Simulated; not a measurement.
A series of calculations on Ge

## 1. Relaxation

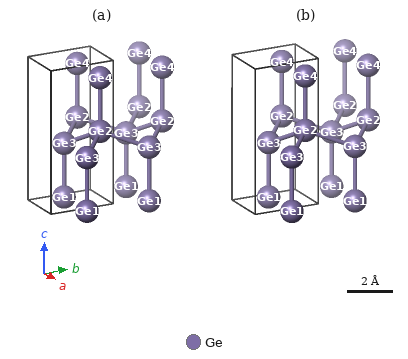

The structure of crystalline Ge (set up in P6_3/mmc) before (left) and after (right) a relaxation, at one scale.

Style: ball-and-stick. Shown: the cell of the calculation, repeated 2 × 2 × 1 with one cell outlined, slightly off an axis.

These are results of an electronic-structure code, DFT PBE, scalar-relativistic, plane waves, PAW, not measurements.

Input file:
```yaml
crystal:
  lattice:
    - [3.9975858431, 0.0, 0.0]
    - [-1.9987929216, 3.462010894, 0.0]
    - [0.0, 0.0, 6.59937795]
  atoms:
    - { symbol: Ge, position: [0.66666667, 0.33333333, 0.06290125] }
    - { symbol: Ge, position: [0.33333333, 0.66666667, 0.56290125] }
    - { symbol: Ge, position: [0.66666667, 0.33333333, 0.43709875] }
    - { symbol: Ge, position: [0.33333333, 0.66666667, 0.93709875] }
basis:
  ecutwfc: 420
kpoints:
  mp_grid: { grid: [12, 12, 6] }
hamiltonian:
  xc: pbe
scf:
  occupations: { method: gaussian, width: 0.01 }
output:
  forces: true
  stress: true
  eigenvalues: true
relax:
  adjacent_minimum: "off"
  f_tol: 0.005
  max_steps: 80
  cell: { stress_tol: 0.05 }
```

Command:
```bash
dft run input.yaml --threads 1 --pin off --max-ram 2560MiB --backend cpu --events-out ev --progress --plain --runs-dir out
```

**What changed between the two?**

The atoms keep their places relative to the cell (all moves are under 0.005 Å). The drawn cell changes as follows: a = b 3.998 → 4.058 Å (+1.5 %), c 6.599 → 6.693 Å (+1.4 %); the volume changes by +4.5 %. Some distances before and after: Ge1–Ge4 2.453 → 2.489 Å, Ge1–Ge3 2.469 → 2.506 Å. The space group stays P6_3/mmc (No. 194). Over 4 accepted moves (5 points after the start) the energy falls by 35.9 meV per cell of the calculation. The largest force component goes from 0.0087 to under 0.0001 eV/Å. Pressure: 2.90 GPa at the start and 0.00 GPa at the end. At 1 point the geometry stayed and the basis and grid were re-selected for the new cell (energy shift of 0.7 meV per cell of the calculation at most each time).

## 2. Relaxation

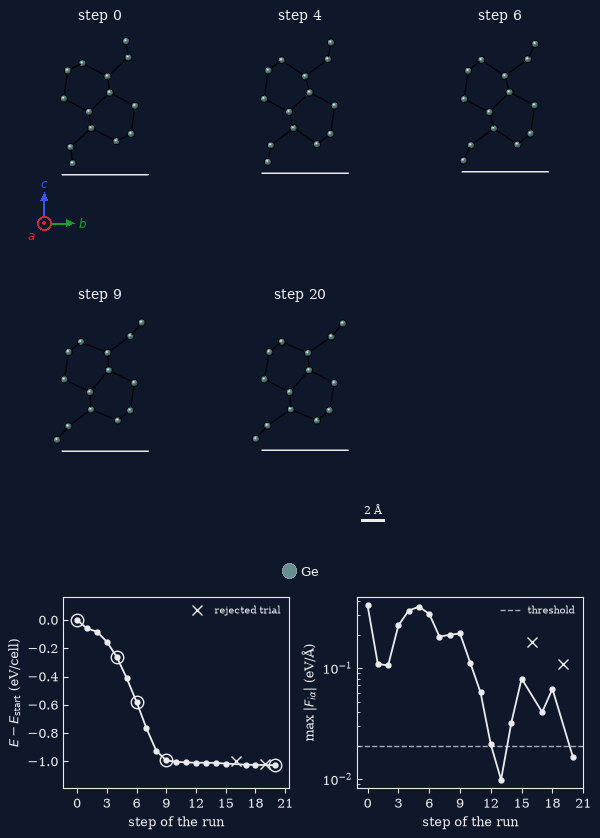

Frames of a relaxation of a slab of composition Ge (cut from the P6_3/mmc phase), marked on the history of the run. The picture is a ball-and-stick view of the cell of the calculation, outlined in the plane, without the vacuum, seen along the a axis.

Case: (1 0 1) slab, atoms relaxed. The slab is the (1 0 1) face of Ge.

Method: DFT PBE, scalar-relativistic, plane waves, PAW.

Input
```yaml
crystal:
  lattice:
    - [4.0581567082, 0.0, 0.0]
    - [-2.0290783541, 7.5591937725, 0.0]
    - [0.0, 0.0, 25.7625245041]
  atoms:
    - { symbol: Ge, position: [0.5606352881, 0.1212705763, 0.2911205382] }
    - { symbol: Ge, position: [0.0474428709, 0.0948857418, 0.3465471932] }
    - { symbol: Ge, position: [0.3154558974, 0.6309117948, 0.3666767636] }
    - { symbol: Ge, position: [0.9007004207, 0.8014008414, 0.3917683906] }
    - { symbol: Ge, position: [0.1687134472, 0.3374268944, 0.4118979611] }
    - { symbol: Ge, position: [0.6555210299, 0.3110420599, 0.467324616] }
    - { symbol: Ge, position: [0.9235340564, 0.8470681129, 0.4874541865] }
    - { symbol: Ge, position: [0.5087785797, 0.0175571594, 0.5125458135] }
    - { symbol: Ge, position: [0.7767916062, 0.5535832124, 0.532675384] }
    - { symbol: Ge, position: [0.263599189, 0.5271983779, 0.5881020389] }
    - { symbol: Ge, position: [0.5316122155, 0.0632244309, 0.6082316094] }
    - { symbol: Ge, position: [0.1168567388, 0.2337134775, 0.6333232364] }
    - { symbol: Ge, position: [0.3848697653, 0.7697395305, 0.6534528068] }
    - { symbol: Ge, position: [0.871677348, 0.743354696, 0.7088794618] }
basis:
  ecutwfc: 420
kpoints:
  mp_grid: { grid: [9, 5, 1] }
hamiltonian:
  xc: pbe
scf:
  occupations: { method: gaussian, width: 0.1 }
output:
  forces: true
  eigenvalues: true
  write_density: true
  write_potential: true
  elf: true
  volumetric_format: npy
relax:
  adjacent_minimum: "off"
  f_tol: 0.02
  max_steps: 60
efield:
  axis: 3
  dipole_correction: true
  ramp_width: 0.04
```

Command:
```bash
dft run input.yaml --threads 1 --pin off --max-ram 2560MiB --backend cpu --events-out ev --progress --plain --runs-dir out
```

What happens along the run?

Over 18 accepted moves (20 points after the start) the energy falls by 1.027 eV per cell of the calculation. The largest force component goes from 0.37 to 0.016 eV/Å. The line search rejected the trial steps at points 16, 19 of the run, counted from 0. The forces were under the threshold at step 13 (counted from 0), but the run went on from there. The largest moves relative to the structure's centre, 1.53 Å, are those of Ge1 and Ge14. Ge1 goes at 79° to the normal (+c side). The cell stays as it was. Some distances before and after: Ge12–Ge14 4.187 → 2.731 Å, Ge6–Ge9 2.489 → 2.577 Å, Ge13–Ge14 2.489 → 2.559 Å, Ge5–Ge6 2.489 → 2.541 Å. New near contacts form, among them: Ge12–Ge14 (4.19 → 2.73 Å), Ge1–Ge3 (4.19 → 2.73 Å). Among the angles between lasting bonds that change: Ge1–Ge2–Ge4 109.7° → 77.7°, Ge1–Ge2–Ge5 109.2° → 131.0°, Ge2–Ge4–Ge3 109.7° → 92.2°. Energy changes below include the shifts from bases selected anew. From step 0 to 4: Ge atoms move most (0.45 Å), energy −0.260 eV per cell of the calculation. From step 4 to 6: Ge atoms move most (0.39 Å), energy −0.318 eV per cell of the calculation. From step 6 to 9: Ge atoms move most (0.57 Å), energy −0.414 eV per cell of the calculation. From step 9 to 20: Ge atoms move most (0.27 Å), energy −34.5 meV per cell of the calculation.

## 3. A change

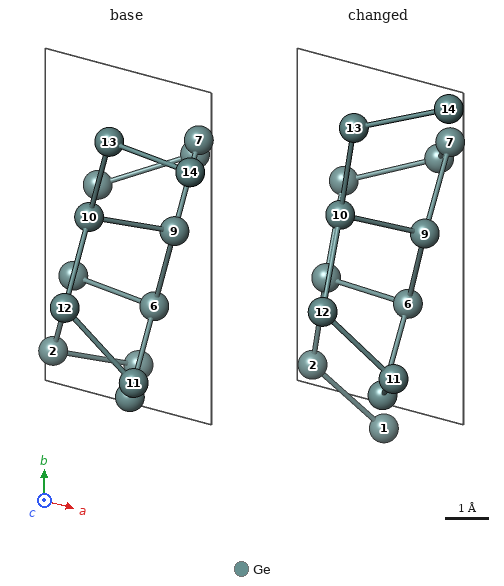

Left: a (1 0 1) slab of Ge as cut from the relaxed bulk. Right: the same structure after one change, at the same scale. Style: ball-and-stick. Shown: the cell of the calculation, outlined in the plane, without the vacuum, along the c axis.

Computed with DFT PBE, scalar-relativistic, plane waves, PAW. (plane-wave cutoff 420 eV; occupations gaussian; smearing width 0.1 eV; no spin polarisation) The k-mesh is chosen for each cell (9×5×11, 9×5×1).

The atoms of the slab are relaxed at the bulk's in-plane cell.

Q: What does the change do?

A: The surface energy (mean of the two faces) falls from 1.24 to 0.96 J/m². The top spacing, between the Ge and Ge planes, goes from 1.43 to 1.16 Å (−18.9 %), the bottom one (Ge to Ge) from 1.43 to 1.16 Å (−18.9 %). The cell doesn't change. The largest moves relative to the structure's centre, 1.53 Å, are those of Ge atoms. Some distances before and after: Ge–Ge 4.187 → 2.731 Å, Ge–Ge 2.489 → 2.454 to 2.577 Å, Ge–Ge 2.506 → 2.503 to 2.528 Å. New contacts form: Ge–Ge (4.19 → 2.73 Å).

Wall time of the runs, where recorded: PBE cell relaxation (4 atoms), 60 s on one thread of Arm Neoverse V2; PBE single point (2 runs, 4 to 14 atoms), 21 s to 3.6 min each on one thread of Intel Xeon Platinum 8488C (Sapphire Rapids); PBE relaxation (14 atoms), 66 min on one thread of Intel Xeon Platinum 8488C (Sapphire Rapids). Each time covers all that its run computed. The hosts were shared, so the times are rough. The program was a development build.
